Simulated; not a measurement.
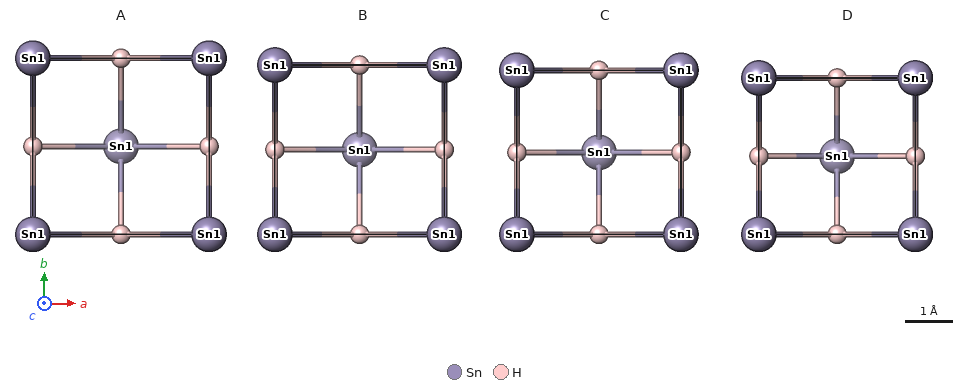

4 geometries from one relaxation of crystalline SnH2 (set up in I4/mmm) (coarse preliminary run), in shuffled order. The picture is a ball-and-stick view of the conventional cell (2 times the calculation's cell), seen along the c axis. Lengths and directions refer to the drawn axes.

Case: 2 H put on empty site 2 of 1 host cells, relaxed.

Computed with an electronic-structure code, DFT PBE, scalar-relativistic, plane waves, PAW. (plane-wave cutoff 420 eV; k-point mesh 8 × 8 × 8; occupations gaussian; smearing width 0.1 eV; no spin polarisation; cell and atoms relaxed; force threshold 0.0325 eV/Å; at most 70 steps)

Q: Put them in the order of the run, from the start to the converged end.

A: D, C, B, A. They are steps 0, 1, 2, 8, at +240 meV per atom, +71.6 meV per atom, +15.3 meV per atom relative to the last. The energy falls by 240 meV per atom in 6 accepted moves (8 points after the start). All forces vanish by symmetry, so only the cell relaxes. The pressure goes from 27.72 to 0.02 GPa. At 2 points the geometry stayed and the basis and grid were re-selected for the new cell (energy shift of 6.4 meV per atom at most each time). The atoms keep their places relative to the cell (all moves are under 0.005 Å). Cell: a = b 3.350 → 3.773 Å (+12.6 %), c 4.996 → 5.372 Å (+7.5 %). Volume +36.4 %. Some distances before and after: H–Sn 2.090 → 2.316 Å. The space group, which depends on the tolerance, stays I4/mmm (No. 139). The run took 7.7 s on 2 threads of Arm Neoverse V1, with other jobs on the host, peak memory 0.32 GiB.
